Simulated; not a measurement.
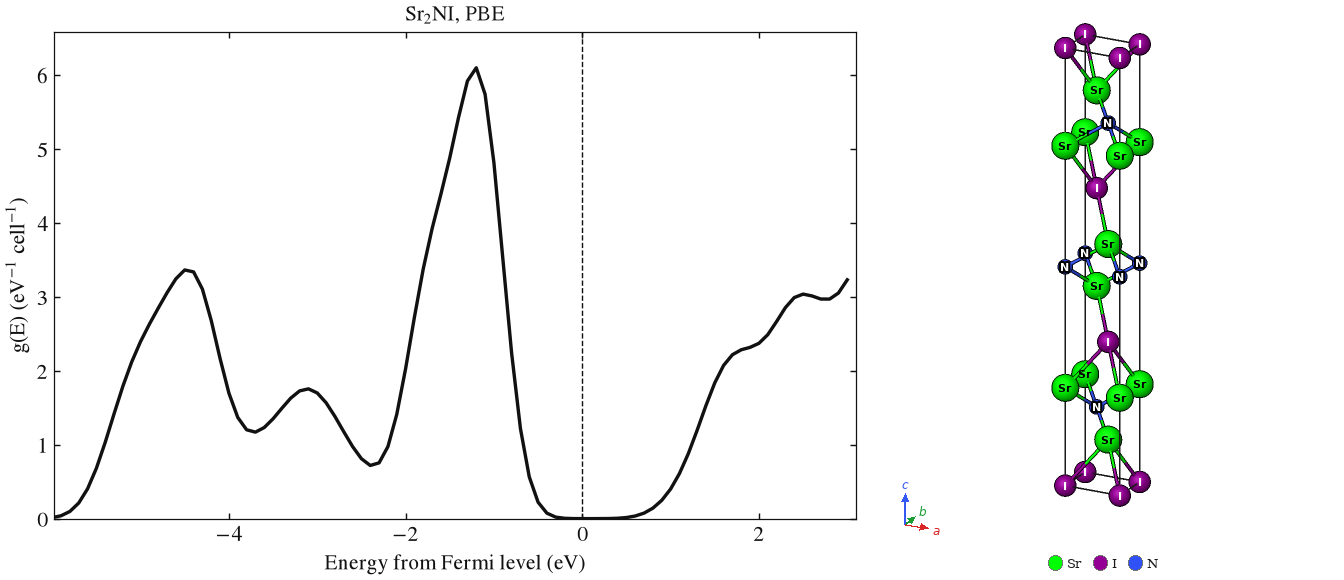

Density of states, beside the structure. Energies are counted from the Fermi level. The DOS curve is built from the levels of the k mesh with Gaussians 0.55 eV wide, which also blur the band edges; ripples of that width can come from the mesh.

Calculation on Sr₂NI, space group R-3m, 4 atoms in the primitive cell, relaxed with r2SCAN+rVV10; a = 3.994 Å, c = 23.083 Å (hexagonal axes).

Computed with an electronic-structure code: PBE, built-in PAW set, no spin polarisation, no spin-orbit coupling, 8×8×8 k mesh, 420 eV cutoff, Fermi-Dirac smearing of 0.02 eV.

Q: Is there a gap at the Fermi level, and how wide?

A: There is a gap; over the k points computed it is 1.91 eV (direct to within 0.02 eV).

Q: Where is the tallest peak of the filled states in the window?

A: Within the window shown, the tallest peak of the filled states lies 0.2 eV under the valence-band top, at about 6.1 states per eV and cell.

Spin-orbit coupling is left out, which matters for I. LDA, GGA and most meta-GGA functionals understate gaps.

Cost: the PBE band structure behind this (4 atoms in its input) took 15 s of wall time on 2 threads of Arm Neoverse N1. The command was `dft run input.yaml --threads 2 --pin off --max-ram 2211MiB --backend cpu --events-out ev --progress --plain --runs-dir out`. The host was shared with other jobs. The program was a development build.
